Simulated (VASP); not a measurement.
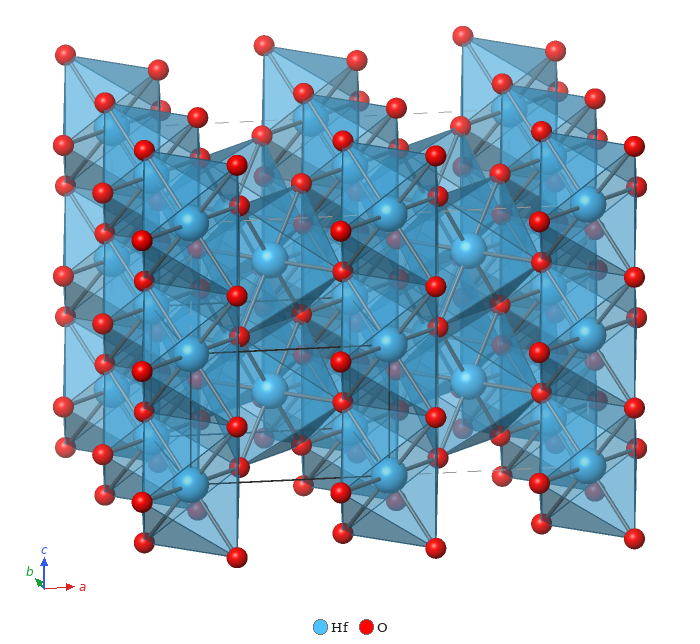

Polyhedra are drawn about Hf (bonds: Hf–O below 2.4 Å); other atoms are plain spheres.

HfO₂ (space group P4_2/mnm, No. 136). Coordinates: the end point of a relaxation with VASP Kohn-Sham DFT of a periodic cell, PBE with rVV10, VASP PAW PBE potentials, recommended in VASP.

> What figure surrounds each Hf atom, and what does it share with the other drawn polyhedra?

Hf: HfO6 octahedron, sharing corners with eight neighbours and edges with two neighbours.

> How do these polyhedra hang together as a whole?

They form a three-dimensional framework of corner- and edge-sharing octahedra.

Run time: the VASP run behind this (6 atoms in its input) needed 8.5 min on one MPI rank of AMD EPYC 9R45 (Zen 5). The command was `mpirun -np 1 vasp_std > vasp.out`. The host was shared, so the time is rough.
